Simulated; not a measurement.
## A series of single points on Al₃GaN₄

System: Al₃GaN₄ (Cm, 8 atoms in the cell).
Method: DFT r2SCAN, scalar-relativistic, plane waves, PAW, no spin polarisation.

The 9 runs differ only in the geometry, by a shift of atoms along one path in a fixed cell. The shift s is measured from run 5: Al1 moves along the Cartesian direction (0.57, 0.57, 0.60). The structure derives from a Materials Project entry.

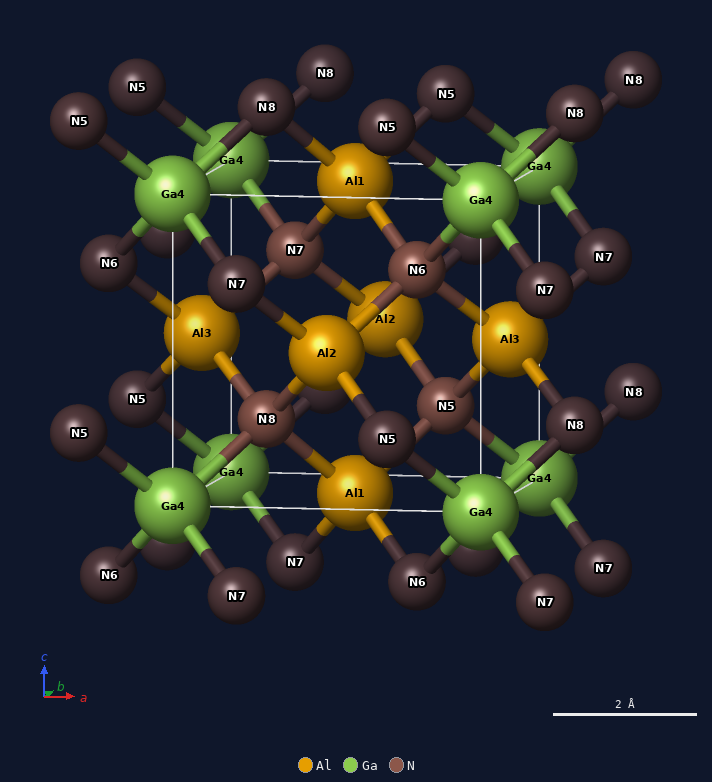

Figure 1. The structure of run 5 (ball-and-stick view of the cell of the calculation, seen slightly off an axis; neighbours outside the cell are drawn fainter; atoms are numbered from 1 in the order of the input). An atom can appear more than once, as a periodic image.

**Input of run 5**
```yaml
crystal:
  lattice:
    - [4.40143853, 0.0, 0.0]
    - [0.0, 4.40143853, 0.0]
    - [0.0, 0.0, 4.40143853]
  atoms:
    - { symbol: Al, position: [0.4974183258, 0.4974183258, -0.0027051008] }
    - { symbol: Al, position: [0.5, 0.0, 0.5] }
    - { symbol: Al, position: [0.0, 0.5, 0.5] }
    - { symbol: Ga, position: [0.0, 0.0, 0.0] }
    - { symbol: "N", position: [0.74416343, 0.74416343, 0.25583657] }
    - { symbol: "N", position: [0.74416343, 0.25583657, 0.74416343] }
    - { symbol: "N", position: [0.25583657, 0.74416343, 0.74416343] }
    - { symbol: "N", position: [0.25583657, 0.25583657, 0.25583657] }
basis:
  ecutwfc: 500
kpoints:
  mp_grid: { grid: [6, 6, 6] }
hamiltonian:
  xc: r2scan
scf:
  occupations: { method: gaussian, width: 0.05 }
output:
  forces: true
  stress: true
  eigenvalues: true
```

Command:
```bash
dft run input.yaml --threads 2 --pin off --max-ram 5120MiB --backend cpu --events-out ev --progress --plain --runs-dir out
```

Run 8 differs from it as follows:
```diff
-    - { symbol: Al, position: [0.4974183258, 0.4974183258, -0.0027051008] }
+    - { symbol: Al, position: [0.5103266969, 0.5103266969, 0.010820403] }
```

**Results, with one run withheld**

| run | shift s of Al1 (Å) | free energy per atom, from the lowest run given (meV) | pressure (GPa) | gap on the mesh (eV) | force along the path (eV/Å) |
| --- | --- | --- | --- | --- | --- |
| 1 | −0.0800 | 11.62 | 0.28 | 3.54 | 1.852 |
| 2 | −0.0600 | 7.39 | 0.17 | 3.64 | 1.524 |
| 3 | −0.0400 | 4.02 | 0.09 | 3.74 | 1.176 |
| 4 | −0.0200 | 1.53 | 0.02 | 3.84 | 0.807 |
| 5 | 0.0000 | 0.00 | −0.02 | 3.93 | 0.415 |
| 6 | 0.0600 | 1.71 | 0.03 | 3.93 | −0.911 |
| 7 | 0.0800 | 4.60 | 0.11 | 3.89 | −1.412 |
| 8 | 0.1000 | ? | ? | ? | ? |
| 9 | 0.1200 | 14.36 | 0.37 | 3.81 | −2.514 |

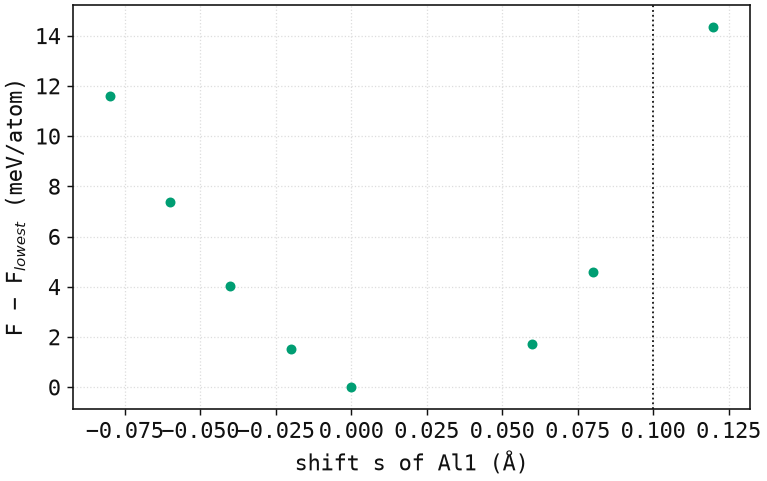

Figure 2. Free energy per atom of the runs given; the dotted line marks run 8.

What should run 8 give?

A cubic polynomial in the coordinate, fitted to the 8 runs given, misses them by at most 0.02 meV per atom. With x = s − 0.0075, it reads F = −0.33889 − 33.211 x + 1301.2 x² + 1377.1 x³ (meV per atom). At run 8 it gives 8.81 meV per atom, and the run itself gives 8.79. The slope of the fit gives a force −dF/ds of −1.943 eV/Å along the path (summed over the atoms that move), and the printed forces give −1.945 eV/Å. The fit has its minimum at s = 0.0200 Å. The gap on the mesh lies between 3.54 eV (run 1) and 3.93 eV (run 6); run 8 has 3.85 eV. These are gaps of this functional on this mesh, which can miss the band edges; they aren't the measured gap.

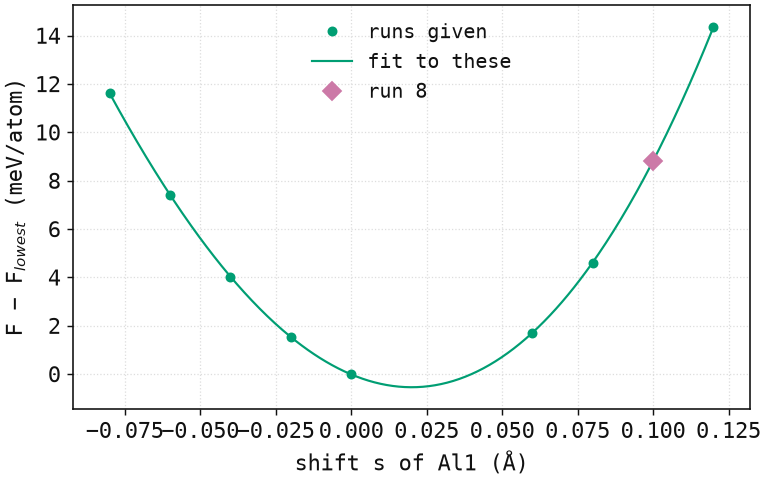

Figure 3. The fit and the withheld run.

**Output, shortened to warnings, some set-up lines, iterations and results (run 8)**
```
Basis set: ecut = 500 eV, 2109 PW (Γ), exchange–correlation on 144×144×144 points (64 copies of the dense FFT grid, shifted against one another)
Symmetry: 2 space group operations
k-points: 68 of 216 (time reversal used)
Initial density: superposition of atomic densities (neutral atoms: chi_scale 0, normalization atom), corrected by the library's trained network
[...]
SCF iter   1: F=—  HF=-6961.368231 eV  |F-HF|=—  |Δ(HF+E_count)|=         —  Δρ=8.36e-3  dr2=4.64e-2  dr2_τ=5.62e-1  ethr=1.77e-3  ⟨swp⟩=7.2  Hψ=10210  notcnv=0
SCF iter   2: F=—  HF=-6961.612559 eV  |F-HF|=—  |Δ(HF+E_count)|=   2.44e-1  Δρ=5.15e-3  dr2=1.81e-2  dr2_τ=3.67e-4  ethr=1.10e-4  ⟨swp⟩=2.2  Hψ=4262  notcnv=0  defer=246
SCF iter   3: F=—  HF=-6961.610553 eV  |F-HF|=—  |Δ(HF+E_count)|=   2.01e-3  Δρ=2.54e-3  dr2=2.61e-3  dr2_τ=2.85e-4  ethr=4.30e-5  ⟨swp⟩=2.0  Hψ=3218  notcnv=0  defer=178
SCF iter   4: F=—  HF=-6961.609712 eV  |F-HF|=—  |Δ(HF+E_count)|=   8.42e-4  Δρ=4.06e-4  dr2=8.44e-5  dr2_τ=3.49e-5  ethr=6.21e-6  ⟨swp⟩=2.5  Hψ=3266  notcnv=0  defer=178
SCF iter   5: F=—  HF=-6961.609729 eV  |F-HF|=—  |Δ(HF+E_count)|=   1.68e-5  Δρ=1.29e-4  dr2=1.34e-5  dr2_τ=6.23e-7  ethr=2.01e-7  ⟨swp⟩=2.8  Hψ=3167  notcnv=0  defer=178
SCF iter   6: F=—  HF=-6961.609732 eV  |F-HF|=—  |Δ(HF+E_count)|=   3.25e-6  Δρ=5.83e-5  dr2=2.50e-6  dr2_τ=3.15e-7  ethr=3.20e-8  ⟨swp⟩=2.0  Hψ=3145  notcnv=0  defer=178
SCF iter   7: F=—  HF=-6961.609732 eV  |F-HF|=—  |Δ(HF+E_count)|=   3.67e-7  Δρ=1.49e-5  dr2=1.59e-7  dr2_τ=1.75e-8  ethr=5.95e-9  ⟨swp⟩=2.0  Hψ=2995  notcnv=0  defer=178
SCF iter   8: F=-6961.609732 eV  HF=-6961.609732 eV  |F-HF|=1.24e-9  |Δ(HF+E_count)|=   1.37e-8  Δρ=4.20e-6  dr2=1.49e-8  dr2_τ=1.45e-9  ethr=2.38e-10  ⟨swp⟩=9.8  Hψ=7668  …
SCF 1 converged in 8 iterations: F = -6961.609732 eV  dr2 = 1.49e-8
SCF converged after 8 iterations
Free energy (F): -6961.609732 eV
Harris-Foulkes:  -6961.609732 eV  (|F-HF|=1.24e-9)
Internal energy: -6961.609732 eV  (E = F + TS)
E sigma→0 (E₀):  -6961.609732 eV
Fermi energy:    9.372135 eV
--- Per-component energies (eV) ---
  E_band       = 5.621695
  E_kinetic    = 728.545070
  E_local      = -3070.010996  (includes V_loc(G=0)·N_el)
  E_nonlocal   = 639.361629
  E_hartree    = 1352.219594
  E_xc         = -418.274599
  E_vxc        = -501.020622  (∫ρ·V_xc dr)
  E_paw        = -3944.622035  (= ΣΔE_a)
  E_vpaw       = -522.728943  (= ΣTr[D̂ρ^β])
  E_aug_tail   = 0.000039  (compensation charges beyond the density's cutoff)
  E_vtau       = 27.039197  (kinetic-family band-sum trace: ∫τ·v_τ [+ j·A + Jᵃ·Aᵃ] dr)
  E_ewald      = -2247.876783
  E_core_change = -0.951652  (= ΣΔE_core)
  E_smearing   = -0.000000  (= −TS)
  E_closure    = -0.000000  (closes the sum)
  Σ components = -6961.609732   (vs F -6961.609732, Δ=0.00e0)
--- Forces (eV/Å), atoms counted from 1 ---
  atom   1  Al    -1.09195580    -1.09195580    -1.18266413
  atom   2  Al    -0.14775693     0.21688031     0.22798937
  atom   3  Al     0.21688031    -0.14775693     0.22798937
  atom   4  Ga     0.22296316     0.22296316    -0.17283027
  atom   5  N      0.53445314     0.53445314     0.51556807
  atom   6  N      0.00511552     0.14526993     0.21890370
  atom   7  N      0.14526993     0.00511552     0.21890370
  atom   8  N      0.11501859     0.11501859    -0.05384445
  max |Σ_I F_I| component: 1.54e-5 eV/Å
--- Stress (GPa, compression-positive) ---
        0.215477       1.000601       0.898170
        1.000601       0.215477       0.898170
        0.898129       0.898129       0.234203
  P = ⅓ Tr σ = 0.2217 GPa (2.217 kbar)
```

Cost: 9 timed runs behind this (r2SCAN single point; inputs of 8 atoms) took 8.7 to 9.2 s of wall time each (median 8.8 s), on 2 threads of AMD EPYC 9R45 (Zen 5). The hosts were shared with other jobs. The program was a development build.
